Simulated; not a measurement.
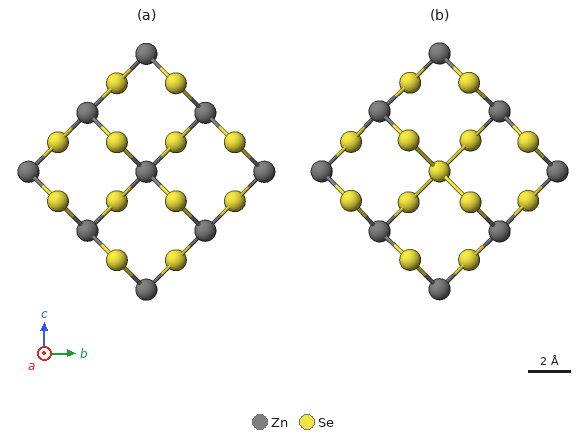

Left: perfect ZnSe. Right: the same region with one point defect, after relaxing the atoms in a supercell of 32 sites. Style: ball-and-stick. Shown: the atoms within 6.0 Å of one point, in a slice 3.4 Å thick across the line of sight, along the a axis.

All numbers below come from DFT PBE, scalar-relativistic, plane waves, PAW. (plane-wave cutoff 420 eV; k-point mesh 2 × 2 × 2; occupations gaussian; smearing width 0.01 eV; mesh shifted by (0.5, 0.5, 0.5); no spin polarisation) The cell is small and the k-mesh coarse, so the numbers are rough. A uniform background neutralises the charged cell. The axes drawn are those of the host's conventional cell.

Which defect is it?

Answer. A zinc atom is replaced by selenium.

The charge state of the cell is +2.

How does the lattice respond?

Answer. In the host the Zn atom has 4 Se at 2.48 Å; the Se atom ends with 4 Se at 2.60 to 2.61 Å. Of the host's atoms, a selenium atom moves furthest from its site, by 0.13 Å.

Wall times with 32 atoms in the input, where recorded: PBE single point, 12 s on 4 threads of Intel Xeon Platinum 8488C (Sapphire Rapids); PBE relaxation, 2.9 min on 4 threads of Arm Neoverse V2. Each time covers all that its run computed. The machines were shared with other jobs. The program was a development build.
